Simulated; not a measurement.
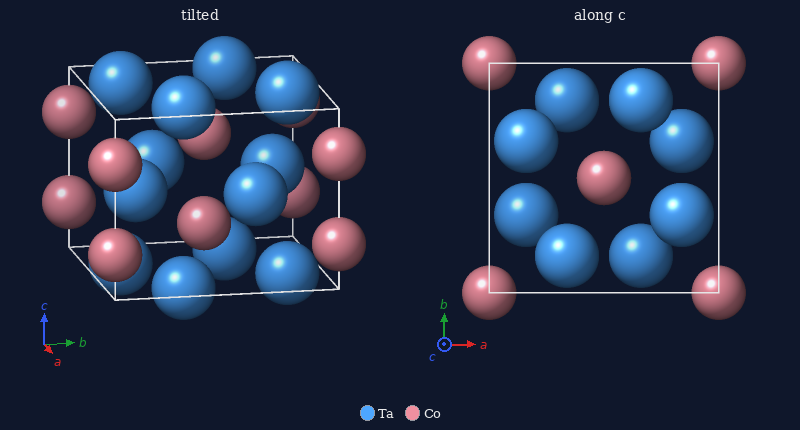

This spheres-only model is shown slightly off an axis and along the c axis. The conventional unit cell is outlined; an atom on or near a face, edge or corner is repeated at each equivalent position. Cell: a = 6.13 Å, b = 6.13 Å, c = 4.98 Å, α = 90.00°, β = 90.00°, γ = 90.00°.

The structure was taken from a structure listed in the Materials Project. Earlier steps of the study may have refined or changed the cell and positions. A calculation with the program used it as input.

Question: What structure is drawn here?

Answer: Formula: Ta2Co. The structure has I4/mcm (No. 140) symmetry and a body-centred tetragonal lattice. It has 12 atoms to the cell (8 Ta, 4 Co). Each Ta is bonded to four Co and three Ta (about 2.6 Å to Co, 2.8 to 2.9 Å to Ta). About every Co there are eight Ta and two Co (about 2.6 Å to Ta, 2.5 Å to Co). Not all metal-metal contacts are counted.

All computed values are from DFT PBE, scalar-relativistic, plane waves, PAW. Settings: a basis cut at 420 eV, k-points about 0.16 Å⁻¹ apart, Gaussian smearing of 0.1 eV, no spin polarisation (a spin-restricted run, not always the ground state).

Question: Predict the gap.

Answer: A metal: bands cross the Fermi level.

Question: What does a Bader analysis give?

Answer: Ta +0.58 e; Co -1.15 e.

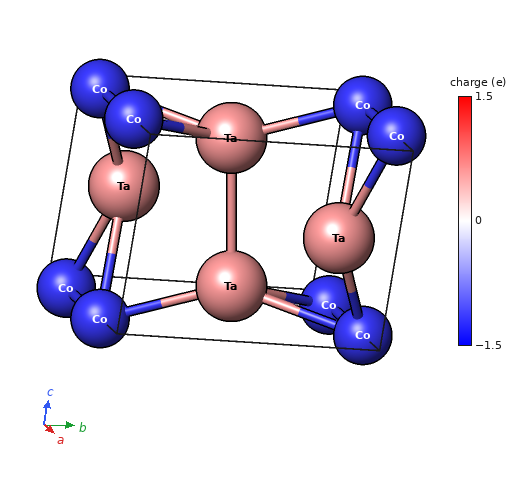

The atoms coloured by those charges. The run's cell of 6 atoms is drawn in a reduced setting, so axes and origin can differ from the first picture.

Question: Does the calculation find this structure at rest?

Answer: Yes. All forces vanish to within 0.01 eV/Å. The pressure is 0.0 GPa, close to zero.
